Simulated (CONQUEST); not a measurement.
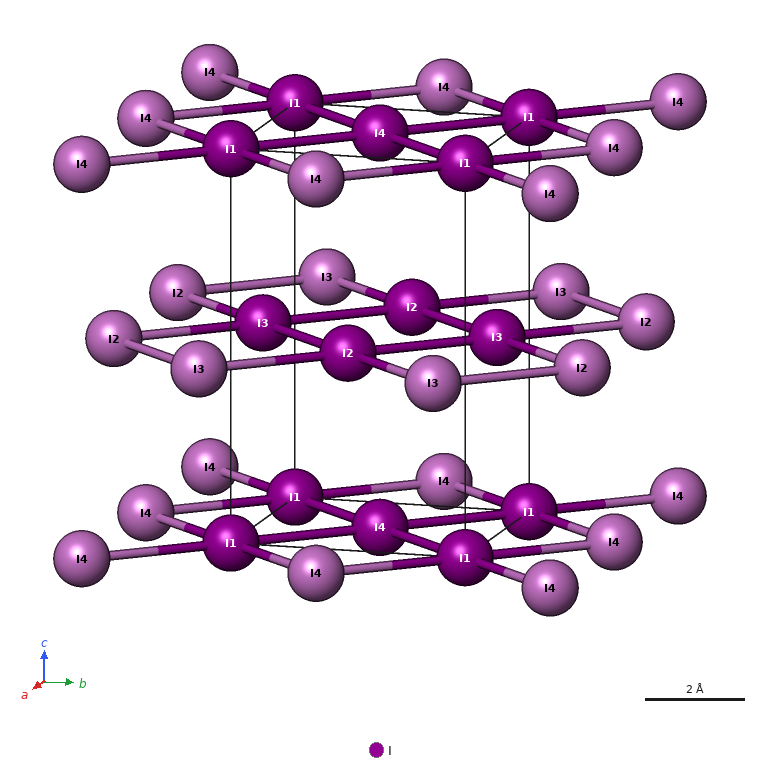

Figure 1. The input geometry (ball-and-stick view of the cell of the calculation, seen slightly off an axis; neighbours outside the cell are drawn fainter; atoms are numbered from 1 in the order of the input).

## I: geometry relaxation

The run: geometry relaxation of I (Fmmm, 4 atoms in the cell). Method and program: Kohn-Sham DFT of a periodic cell, PBEint, PseudoDojo NC PBEsol, spin-polarised (CONQUEST 1.3).

The structure derives from a Materials Project entry. It belongs to a series of runs on one base structure; here: volume scaled by 1.15.

What the program printed
```
Simulation cell dimensions:     8.6806 a0 x     9.3671 a0 x    15.4818 a0

      Atomic coordinates (a0)
         Atom         X         Y         Z  Species
            1    0.0000    0.0000    0.0000        1
            2    0.0000    4.6835    7.7409        2
            3    4.3403    0.0000    7.7409        1
            4    4.3403    4.6835    0.0000        2

         Monkhorst-Pack mesh:   4 x   3 x   2 gamma-centred
        This calculation includes non-local pseudopotentials,
         with a maximum core radius of      6.50326912

    Job title: I
    Job to be run: CG atomic relaxation

    Ground state search:
      Support functions represented with PAO basis
      1:1 PAO to SF mapping
      Spin-polarised electrons; population difference free
      Solving for the K matrix using diagonalisation
      Using order  2 Methfessel-Paxton smearing

    Integration grid size:     40 x   48 x   72

    Integration grid spacing:  0.217 a0 x 0.195 a0 x 0.215 a0

    Number of species:  2
    --------------------------------------------------------
    |   #  mass (au)  Charge (e)  SF Rad (a0)  NSF  Label  |
    --------------------------------------------------------
    |   1    126.900       7.000        6.727    8  I_1    |
    |   2    126.900       7.000        6.727    8  I_2    |
    --------------------------------------------------------
          SCF tolerance:                 0.00000100
          SCF iterations:               100

    LibXC version:  6. 2. 2
    Using the GGA functional PBE for hybrid interfaces
    Using the GGA functional PBE for hybrid interfaces

           radial cut-off to be used is taken to be max PAO cut-off radius for this species:    6.503269

           greatest ang. mom. for making density from PAOs:  1

           radial cut-off to be used is taken to be max PAO cut-off radius for this species:    6.503269

           greatest ang. mom. for making density from PAOs:  1
    Minimum blocs/proc is     2160. Maximum blocs/proc is     2160
    set_atom_dens: In set_atomic_density, electrons (spin=1):      14.000000000000
    set_atom_dens: In set_atomic_density, electrons (spin=2):      14.000000000000
 matrix_size & matrix_size_padH =           32          32

    Screened ion int: energy:     -38.463447131824 Ha

    cg_run: starting relaxation with safemin line minimisation
    cg_run: Tolerance:   0.0005 Ha/a0 Maximum steps:   30
      PulayMixSC: Starting Pulay mixing, A_up =  0.300 A_dn =  0.300
      PulayMixSC: Spin populations are to be relaxed.
          Harris-Foulkes Energy            :       -51.720717219703175 Ha
          Free Energy (E-TS)               :       -51.720635441905003 Ha
      PulayMixSC: Pulay iteration     1 residual:              0.29273E-02
          Harris-Foulkes Energy            :       -51.714103354843488 Ha
          Free Energy (E-TS)               :       -51.714025837976955 Ha
      PulayMixSC: Pulay iteration     2 residual:              0.20755E-02
          Harris-Foulkes Energy            :       -51.710072708315252 Ha
          Free Energy (E-TS)               :       -51.709984032070416 Ha
      PulayMixSC: Pulay iteration     3 residual:              0.56443E-03
          Harris-Foulkes Energy            :       -51.709982830990725 Ha
          Free Energy (E-TS)               :       -51.709902771449848 Ha
      PulayMixSC: Pulay iteration     4 residual:              0.53323E-03
          Harris-Foulkes Energy            :       -51.709564600544958 Ha
          Free Energy (E-TS)               :       -51.709518437338559 Ha
      PulayMixSC: Pulay iteration     5 residual:              0.48412E-04
          Harris-Foulkes Energy            :       -51.709567294051766 Ha
          Free Energy (E-TS)               :       -51.709518280393020 Ha
      PulayMixSC: Pulay iteration     6 residual:              0.23871E-04
          Harris-Foulkes Energy            :       -51.709563235744945 Ha
          Free Energy (E-TS)               :       -51.709518163644304 Ha
      PulayMixSC: Pulay iteration     7 residual:              0.77665E-05
          Harris-Foulkes Energy            :       -51.709564130923361 Ha
          Free Energy (E-TS)               :       -51.709517925782656 Ha
      PulayMixSC: Pulay iteration     8 residual:              0.61409E-06
      PulayMixSC: Reached SCF tolerance of  0.61409E-06 after      8 iterations
      | Number of electrons (u/d)=        14.000030       14.000030
      | GS Energy with kT -> 0   =       -51.709529477067832 Ha
      | Free Energy as E-TS      =       -51.709517925782656 Ha
      |* Harris-Foulkes energy   =       -51.709564130923361 Ha
      |* DFT total energy        =       -51.709564131177402 Ha

      force: Forces on atoms (Ha/a0)
      force:  Atom   X              Y              Z
      force:     1   0.0000000000  -0.0000000000  -0.0000000000
      force:     2  -0.0000000000  -0.0000000000   0.0000000000
      force:     3   0.0000000000   0.0000000000  -0.0000000000
      force:     4   0.0000000000  -0.0000000000  -0.0000000000

      force: Maximum force :        0.00000000(Ha/a0) on atom         4 in z direction
      force: Force Residual:        0.00000000 Ha/a0
      force: Total stress:          1.32524257     0.00000000     0.00000000 GPa
                             0.00000000     1.90792411     0.00000000
                             0.00000000     0.00000000    -0.10346204
      force: Average pressure:     -1.04323488 GPa

      get_E_and_F: Change in energy during last step of electronic optimisation: -0.89518E-06

    GeomOpt - Iter:    0 MaxF:   0.00000000 Ha/a0 E:     -51.70956413 Ha dE:     0.00000000 Ha

    GeomOpt converged in **** iterations
    cg_run: maximum force below threshold:      0.00000 Ha/a0

    BIBLIOGRAPHY: Please consider citing the following references in the conquest.bib file

    CONQUEST:         Bowler2002pt, Miyazaki2004, Nakata2020
    Basis:            Bowler2019
    DM:               Bowler:2006xr
    Pseudopotentials: Hamann2013, Bowler2019
    XC references from LibXC:

    Warnings written to file Conquest_warnings; please check
```

File coords.dat
```
    8.6806182359     0.0000000000     0.0000000000
    0.0000000000     9.3670506588     0.0000000000
    0.0000000000     0.0000000000    15.4817651898
4
  0.0000000000   0.0000000000   0.0000000000 1 T T T
  0.0000000000   0.5000000000   0.5000000000 2 T T T
  0.5000000000   0.0000000000   0.5000000000 1 T T T
  0.5000000000   0.5000000000   0.0000000000 2 T T T
```

File coord_next.dat
```
      8.68061823590000081      0.00000000000000000      0.00000000000000000
      0.00000000000000000      9.36705065880000021      0.00000000000000000
      0.00000000000000000      0.00000000000000000     15.48176518980000083
       4
      0.00000000000000000      0.00000000000000000      0.00000000000000000     1  T  T  T
      0.00000000000000000      0.50000000000000000      0.50000000000000000     2  T  T  T
      0.50000000000000000      0.00000000000000000      0.50000000000000000     1  T  T  T
      0.50000000000000000      0.50000000000000000      0.00000000000000000     2  T  T  T
```

The run was set up as follows.

The input
```
IO.Title I
IO.Coordinates coords.dat
IO.FractionalAtomicCoords T
IO.Iprint 2
IO.Iprint_init 1
General.NumberOfSpecies 2
General.PseudopotentialType hamann
General.FunctionalType -60062
General.DifferentFunctional T
AtomMove.TypeOfRun cg
AtomMove.FullStress T
Grid.GridCutoff 100
DM.SolutionMethod diagon
Diag.MPMesh T
Diag.GammaCentred T
Diag.MPMeshX 4
Diag.MPMeshY 3
Diag.MPMeshZ 2
Diag.kT 0.00367493
minE.SCTolerance 1e-6
Diag.SmearingType 1
Diag.MPOrder 2
SC.MaxIters 100
IO.AtomChargeOutput T
Spin.SpinPolarised T
Spin.FixSpin F
SC.LinearMixingFactor 0.3
SC.MaxPulay 8
AtomMove.NumSteps 30
AtomMove.WriteExtXYZ T
AtomMove.OutputFreq 1
AtomMove.WriteXSF F
AtomMove.MaxForceTol 5e-4
AtomMove.CGLineMin safe
%block ChemicalSpeciesLabel
1 126.900 I_1
2 126.900 I_2
%endblock
%block I_1
Atom.SpinNeUp 3.7500
Atom.SpinNeDn 3.2500
%endblock
%block I_2
Atom.SpinNeUp 3.2500
Atom.SpinNeDn 3.7500
%endblock
```

Run as:
```bash
Conquest
```

Results in brief

```json
{"quantity": "outcome", "value": "converged"}
{"quantity": "space group (tolerance 0.01 Å)", "value": "Fmmm (69)"}
{"quantity": "electrons treated", "value": "28"}
{"quantity": "free energy", "value": "−1407.0877 eV"}
{"quantity": "Fermi energy", "value": "−5.613 eV"}
{"quantity": "gap on the k-point mesh", "value": "none (metallic)"}
{"quantity": "net moment of the cell", "value": "0.00 μB"}
{"quantity": "pressure", "value": "−1.04 GPa"}
{"quantity": "final volume", "value": "186.54 Å³"}
{"quantity": "largest force (length of the vector)", "value": "under 0.001 eV/Å"}
{"quantity": "hardware", "value": "1 thread of Intel Xeon @ 2.90GHz (Ice Lake), 16 GiB of memory available, shared host"}
{"quantity": "wall time", "value": "16 s"}
{"quantity": "peak memory", "value": "0.27 GiB"}
```

Notes

Further notes kept with the run: read_and_write: Functional in input file differs to pseudopotential but proceeding: -60062 -116133. Points of doubt noted for this run: potential of other functional; small atomic basis.
